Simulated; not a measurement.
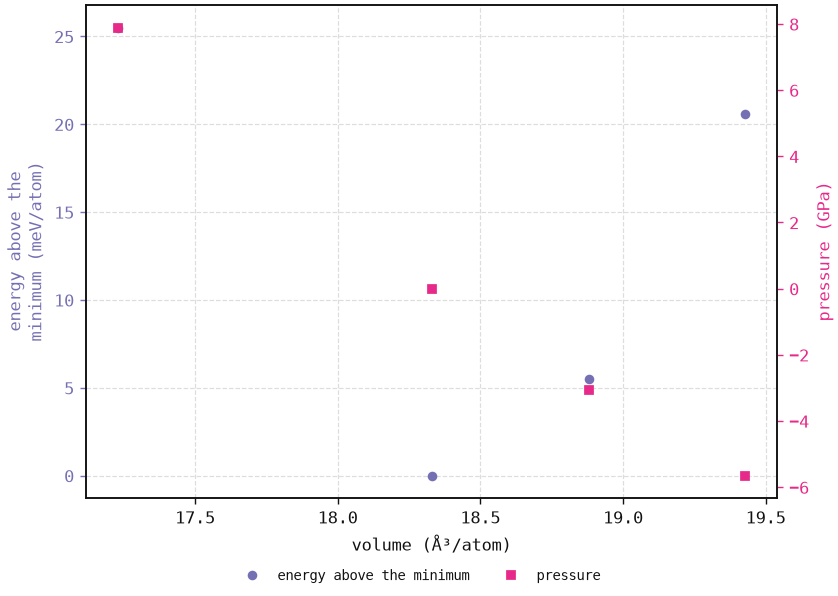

Plotted: energy above the minimum and pressure against volume for TiGeSb, space group P4/nmm (No. 129).

Structure:
```cif
data_structure
_symmetry_space_group_name_H-M 'P 1'
_symmetry_Int_Tables_number 1
_cell_length_a 3.6743
_cell_length_b 3.6743
_cell_length_c 8.1457
_cell_angle_alpha 90.000
_cell_angle_beta 90.000
_cell_angle_gamma 90.000
_cell_volume 109.97
loop_
_atom_site_label
_atom_site_type_symbol
_atom_site_fract_x
_atom_site_fract_y
_atom_site_fract_z
_atom_site_occupancy
Ti1 Ti 0.50000 0.00000 0.24761 1
Ti2 Ti 0.00000 0.50000 0.75239 1
Ge1 Ge 0.00000 0.00000 0.00000 1
Ge2 Ge 0.50000 0.50000 0.00000 1
Sb1 Sb 0.50000 0.00000 0.61620 1
Sb2 Sb 0.00000 0.50000 0.38380 1
```

Calculation: third-order Birch-Murnaghan fit to density functional energies at scaled volumes of the given relaxed cell, shape and atoms relaxed at each volume (as far as symmetry leaves them free); energies count from the fitted minimum; plane waves with PAW datasets, Γ-centred k mesh. Level: PBEsol, no spin polarisation.

- wave cutoff: 420 eV
- k mesh: 10×10×6
- occupations: Gaussian
- smearing width: 0.1 eV

The point at volume 17.779 Å³/atom is left out of the plot. What does the calculation give there?

```csv
volume (Å³/atom),energy above the minimum (meV/atom),pressure (GPa)
17.779,6.0,3.62
```

Wall-clock times with 6 atoms in the input, where recorded: PBEsol fixed-volume relaxation (4 runs), 1.9 to 2.1 min each; PBEsol cell relaxation, 3.3 min. They ran on one thread of Arm Neoverse V2. Launch command: `dft run input.yaml --threads 1 --pin off --max-ram 2560MiB --backend cpu --events-out ev --progress --plain --runs-dir out`. Each time covers all that its run computed. The hosts were shared with other jobs. The program was a development build.
